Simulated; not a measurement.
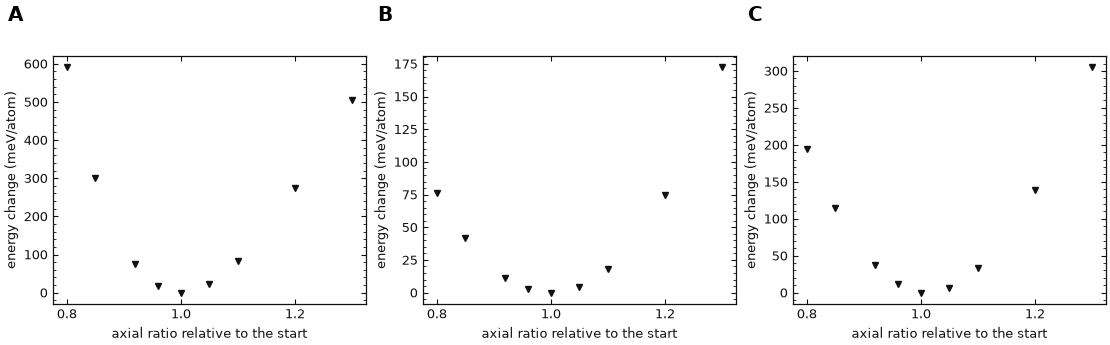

Each panel shows the energy change against relative axial ratio for one of these solids: Cu, P6_3/mmc (No. 194), 11.4 Å³/atom, path axial; Si, P6_3/mmc (No. 194), 20.2 Å³/atom, path axial; SiO₂, I-42d (No. 122), 14.9 Å³/atom, path tetragonal.

How it was computed, with an electronic-structure code: deformation of a crystal at fixed volume, lengths along the axis scaled against those across it, fractional coordinates fixed, by plane-wave density functional theory with PAW datasets, free energies less that of the undisturbed cell, pressure positive in compression; scalar-relativistic. Level: r2SCAN, no spin polarisation.

Which panel belongs to which solid?

Answer. A is Si (energy change from 0 meV/atom to 590 meV/atom); B is SiO₂ (energy change from 0 meV/atom to 172 meV/atom); C is Cu (energy change from 0 meV/atom to 305 meV/atom).

For Cu, limits of the calculation: reference crystal is not relaxed; the atomic fractions, and in a volume scan the shape, are frozen while scaling, which makes layered, chain and framework solids too stiff.

For Si, limits of the calculation: gap closes along the scan on a mesh chosen for the insulator; the atomic fractions, and in a volume scan the shape, are frozen while scaling, which makes layered, chain and framework solids too stiff.

For SiO₂, limits of the calculation: the atomic fractions, and in a volume scan the shape, are frozen while scaling, which makes layered, chain and framework solids too stiff.

Timing: 27 of the runs behind this (r2SCAN single point; inputs of 2 to 6 atoms) needed 16 to 64 s of wall time each (median 23 s), on one thread of various Arm Neoverse and Intel Xeon processors. Launch command: `dft run input.yaml --threads 1 --pin off --max-ram 2560MiB --backend cpu --events-out ev --progress --plain --runs-dir out`. The hosts were shared, so the times are rough. The program was a development build.
